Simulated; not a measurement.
Consider HfPd.

Space group Cmcm; the calculation finds a residual pressure of about 4 GPa at this fixed cell. The cell comes from a database of computed structures, not from a measurement.

```xyz
8
Lattice="3.2809 0.0000 0.0000 0.0000 10.2981 0.0000 0.0000 0.0000 4.3485" Properties=species:S:1:pos:R:3 pbc="T T T"
Hf    0.0000    1.4676    3.2614
Hf    1.6405    6.6166    3.2614
Hf    0.0000    8.8305    1.0871
Hf    1.6405    3.6815    1.0871
Pd    0.0000    4.2310    3.2614
Pd    1.6405    9.3800    3.2614
Pd    0.0000    6.0671    1.0871
Pd    1.6405    0.9181    1.0871
```

The calculation used DFT PBE, scalar-relativistic, plane waves, PAW.

> Which states lie at the band edges, or at the Fermi level if it is a metal?

The calculation finds no gap at the Fermi level. The states at the Fermi level: Hf 5d (85 %) and Pd 4d (15 %) by Löwdin projection on a minimal orbital set; in space Pd about 50 % and Hf about 50 %. The two measures disagree here: the projection uses a minimal set of atomic orbitals, while the spatial cells share out diffuse density by volume.

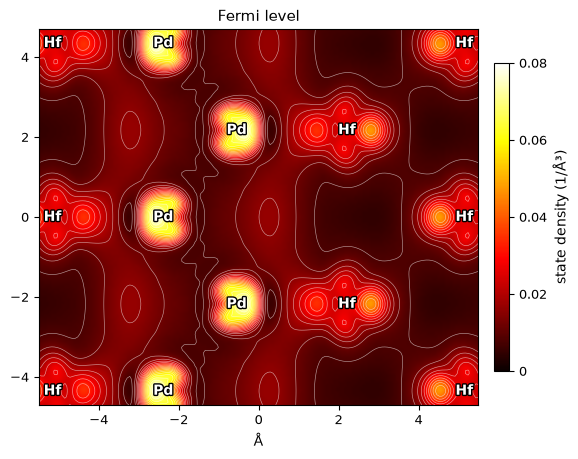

Computed densities of these states (window −0.25 to +0.25 eV about the Fermi level) on the (100) plane of the conventional cell.

In a PAW calculation such maps are meaningful between the atoms, not at the nuclei.

Run times: of two timed runs behind this (inputs of 4 atoms), the shorter took 61 s of wall time and the longer 75 s, on one thread of Arm Neoverse V2. Launch command: `dft run input.yaml --threads 1 --pin off --max-ram 2560MiB --backend cpu --events-out ev --progress --plain --runs-dir out`. The hosts were shared, so the times are rough. The program was a development build.
